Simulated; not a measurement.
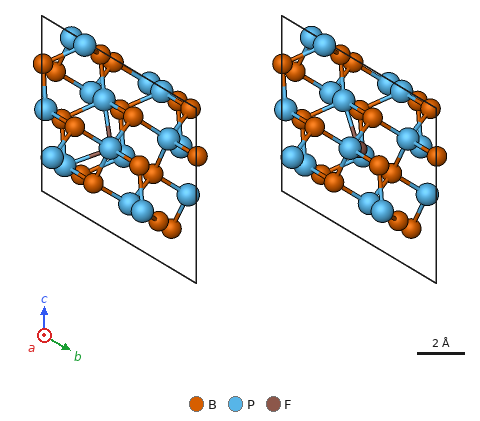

Two geometries of a defect cell of composition B$_{16}$P$_{16}$F (cell charge −1), drawn at one scale. One is the start of a relaxation, the other its converged end. Style: ball-and-stick. Shown: the cell of the calculation (origin shifted), along the a axis.

All numbers below come from an electronic-structure code, DFT PBE, scalar-relativistic, plane waves, PAW. Settings: plane-wave cutoff 420 eV; k-point mesh 2 × 2 × 2; occupations gaussian; smearing width 0.02 eV; mesh shifted by (0.5, 0.5, 0.5); no spin polarisation; atoms relaxed in a fixed cell; force threshold 0.02 eV/Å; at most 60 steps.

Q: Which one is relaxed?

A: The left one is the relaxed one. Case: F interstitial, charge -1, atoms relaxed. The largest move is that of the F atom, 0.34 Å along [−1 −2 −1]. By element the largest moves are F 0.34 Å, B 0.07 Å, P 0.05 Å. The lattice vectors keep their values. Among the contacts that change: F–P 2.180 → 2.538 Å, B–F 1.869 → 2.178 Å, F–P 2.386 → 2.106 Å, F–P 2.183 → 2.107 Å. Among the angles between lasting bonds that change: B–P–B 109.1° → 111.9°. The energy falls by 0.825 eV per cell of the calculation in 4 accepted moves (5 points after the start). The largest force component goes from 2.6 to 0.0097 eV/Å. 1 step only repeated the SCF at the same geometry. Cost: 27 s on 4 threads of Intel(R) Xeon(R) CPU @ 2.80GHz (Skylake/Cascade Lake) (shared host), peak memory 1.1 GiB.

Limits of the set-up: the periodic images lie only 7.7 Å apart, so the values are limited by the cell's size; the cell is charged, on a uniform background, and energies carry no finite-size correction.
